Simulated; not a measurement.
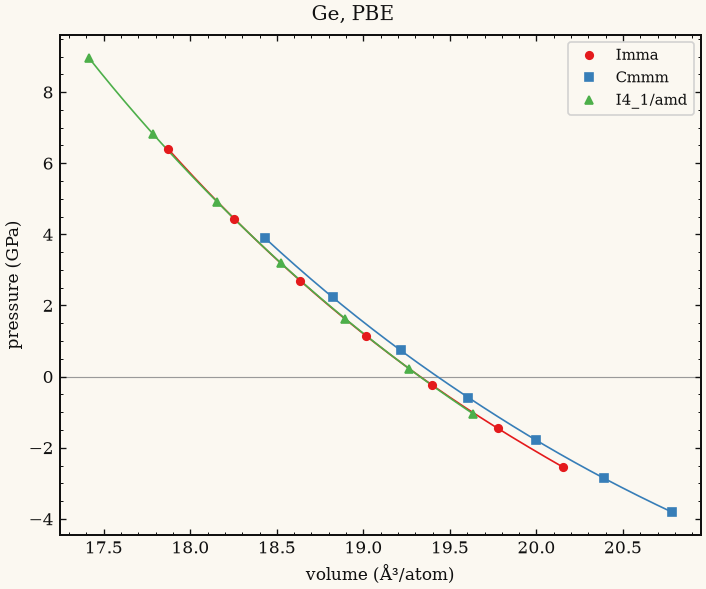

Plotted: pressure against volume, with one curve for each structure, for Ge.

Calculation: plane-wave DFT, no spin polarisation; energies at scaled volumes of the given cell, shape and fractions fixed, counted from the fit's minimum, third-order Birch-Murnaghan fit. Level: PBE.

occupations Fermi–Dirac; smearing width 0.05 eV; potentials built-in PAW; wave cutoff 420 eV; density cutoff 1680 eV.

Settings that differ: Imma: k mesh 11×11×11; Cmmm: k mesh 11×11×10; I4_1/amd: k mesh 11×11×11.

**Order the curves by fitted bulk modulus, smallest first.**

Cmmm 65.7, Imma 67.5, I4_1/amd 68.6 GPa.

**For Imma: what does the pressure do across the range?**

It falls from 6.39 GPa at volume 17.87 Å³/atom to −2.55 GPa at 20.16 Å³/atom, and changes sign near 19.33 Å³/atom.

Keep in mind: the atomic fractions, and in a volume scan the shape, are frozen while scaling, which makes layered, chain and framework solids too stiff.

The computed values:

Imma:
```json
{"volume (Å³/atom)": "17.87", "pressure (GPa)": "6.39"}
{"volume (Å³/atom)": "18.25", "pressure (GPa)": "4.44"}
{"volume (Å³/atom)": "18.63", "pressure (GPa)": "2.70"}
{"volume (Å³/atom)": "19.01", "pressure (GPa)": "1.15"}
{"volume (Å³/atom)": "19.39", "pressure (GPa)": "-0.23"}
{"volume (Å³/atom)": "19.78", "pressure (GPa)": "-1.45"}
{"volume (Å³/atom)": "20.16", "pressure (GPa)": "-2.55"}
```

Cmmm:
```json
{"volume (Å³/atom)": "18.43", "pressure (GPa)": "3.90"}
{"volume (Å³/atom)": "18.82", "pressure (GPa)": "2.23"}
{"volume (Å³/atom)": "19.21", "pressure (GPa)": "0.74"}
{"volume (Å³/atom)": "19.61", "pressure (GPa)": "-0.59"}
{"volume (Å³/atom)": "20.00", "pressure (GPa)": "-1.79"}
{"volume (Å³/atom)": "20.39", "pressure (GPa)": "-2.86"}
{"volume (Å³/atom)": "20.78", "pressure (GPa)": "-3.81"}
```

I4_1/amd:
```json
{"volume (Å³/atom)": "17.41", "pressure (GPa)": "8.97"}
{"volume (Å³/atom)": "17.78", "pressure (GPa)": "6.83"}
{"volume (Å³/atom)": "18.15", "pressure (GPa)": "4.92"}
{"volume (Å³/atom)": "18.52", "pressure (GPa)": "3.19"}
{"volume (Å³/atom)": "18.89", "pressure (GPa)": "1.63"}
{"volume (Å³/atom)": "19.27", "pressure (GPa)": "0.22"}
{"volume (Å³/atom)": "19.64", "pressure (GPa)": "-1.05"}
```

Timing: 3 timed runs behind this (PBE equation of state) took 10 to 25 s of wall time each, on 1 to 2 threads of various Arm Neoverse and Intel Xeon processors. The hosts were shared, and the program was a development build.
